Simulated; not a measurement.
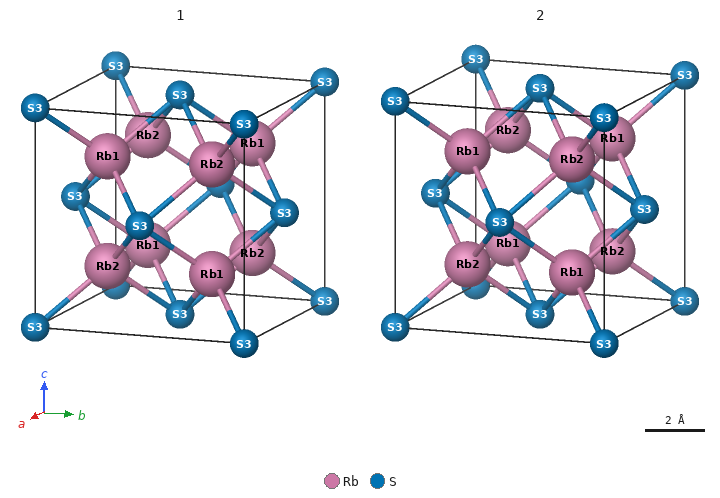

Two geometries of a crystal of Rb2S (built on the Rb2S-type type): one is the relaxed structure, the other was perturbed away from it. A ball-and-stick model of the conventional cell (4 times the calculation's cell), seen slightly off an axis. Lengths and directions refer to the drawn axes.

Method: DFT PBEsol, scalar-relativistic, plane waves, PAW. Settings: plane-wave cutoff 420 eV; k-point mesh 8 × 8 × 8; occupations gaussian; smearing width 0.05 eV; no spin polarisation.

**Which one is perturbed?**

Structure 2 is the perturbed one. The cell is strained by +3.0 % along c and none across it (volume +3.0 %), the atoms keeping their fractional coordinates. No relaxation follows. Among the bonded contacts that change: Rb–S 3.324 → 3.357 Å. The space group (tolerance 0.01 Å) goes from Fm-3m (No. 225) to I4/mmm (No. 139). The energy rises by 3.3 meV per atom. Pressure: 0.0 GPa before, −0.5 GPa after. The principal stresses (compression positive) are −0.9 GPa along c and −0.3 GPa across it. All forces vanish by symmetry.

Time and hardware: of two timed runs behind this (PBEsol single point; inputs of 3 atoms), the shorter needed 1.6 s of wall time and the longer 2.9 s, on 4 threads (processor not recorded). The program was a development build.
